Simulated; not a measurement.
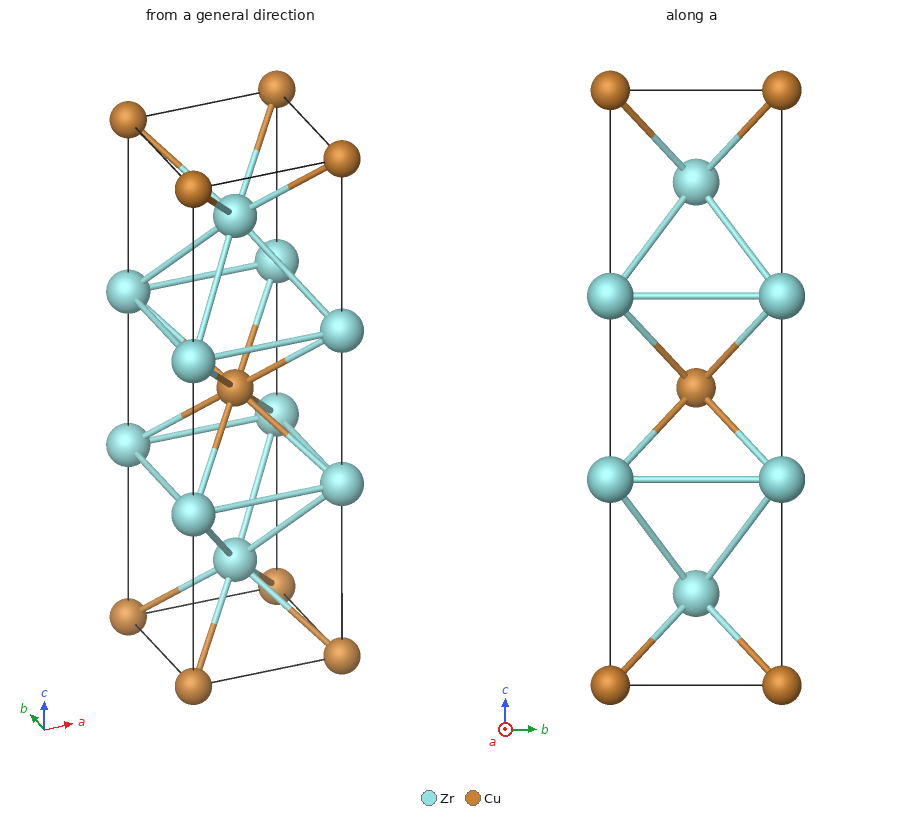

Ball-and-stick drawing of the structure, looking from a general direction and along the a axis. The wireframe shows the conventional unit cell.

Edges and angles: a = 3.231 Å, b = 3.231 Å, c = 11.205 Å, α = 90.00°, β = 90.00°, γ = 90.00°.

> What ratio of elements does the structure have?

Zr$_{2}$Cu. The cell holds 4 Zr, 2 Cu, counting shared atoms by their share.

> Give the crystal system and centring.

Body-centred tetragonal.

> Space group?

I4/mmm (No. 139), with Zr on 4e and Cu on 2a.

The structure was taken from a structure as deposited in the Crystallography Open Database. Atoms and cell were optimised with DFT, PBE, PAW with the program's default frozen-core files, scalar-relativistic.

The run behind this (3 atoms in its input) took 52 s on one thread of Intel Xeon 6975P-C (Granite Rapids). The host was shared, so the time is rough. The program was a development build.
